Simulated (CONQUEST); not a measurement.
System: ZrGeTe, space group P4/nmm (No. 129).

The given structure:
```
CELL_PARAMETERS angstrom
3.86600 0.00000 0.00000
0.00000 3.86600 0.00000
0.00000 0.00000 8.59900
ATOMIC_POSITIONS crystal
Te 0.00000 0.50000 0.62800
Te 0.50000 0.00000 0.37200
Zr 0.00000 0.50000 0.24900
Zr 0.50000 0.00000 0.75100
Ge 0.50000 0.50000 0.00000
Ge 0.00000 0.00000 0.00000
```

Calculation (CONQUEST 1.3): DFT in numerical atomic orbitals with pseudopotentials, no spin polarisation; energies at scaled volumes of the given cell, shape and fractions fixed, counted from the fit's minimum, third-order Birch-Murnaghan fit. Level: PBEsol.

```tsv
setting	value
k mesh	7×7×3
occupations	Fermi–Dirac
smearing width	0.05 eV
potentials	PseudoDojo NC PBEsol
program settings	basis DZP, grid points 40,40,96
```

What does the calculation give for the energy and pressure against volume? The volume takes the values 20.13, 20.56, 20.99, 21.42, 21.85, 22.28, 22.71 Å³/atom.

A third-order Birch–Murnaghan fit gives V0 = 21.55 Å³/atom, B0 = 101 GPa and B′ = 3.1. The energy is 32.19 meV/atom at volume 20.13 Å³/atom and 18.43 meV/atom at 22.71 Å³/atom; the lowest computed point is at volume 21.42 Å³/atom (0.46 meV/atom), and no other minimum shows. The pressure falls from 7.75 GPa at volume 20.13 Å³/atom to −4.82 GPa at 22.71 Å³/atom, and changes sign near 21.57 Å³/atom.

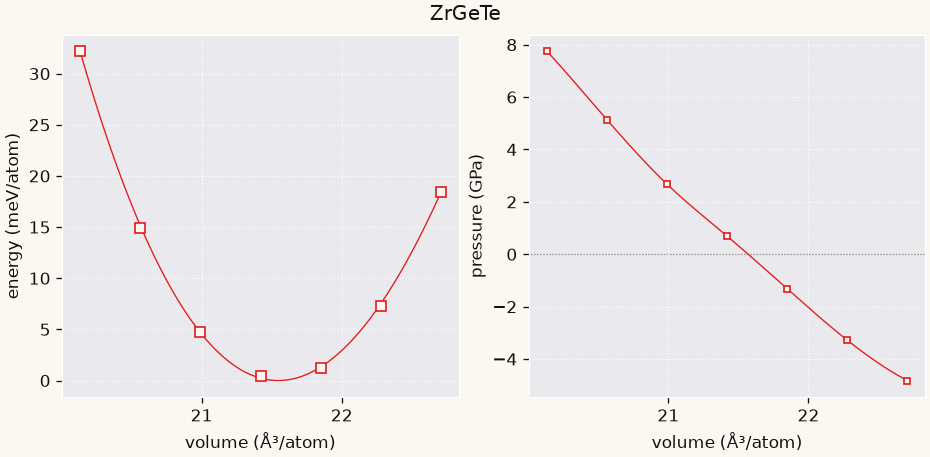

Limits of the calculation: shape and atomic fractions are frozen while scaling, which makes layered, chain and framework solids too stiff.

Time and hardware: the PBEsol equation of state behind this needed 13 min (wall time) on one thread of Intel Xeon Platinum 8488C (Sapphire Rapids). The host was shared, so the time is rough.
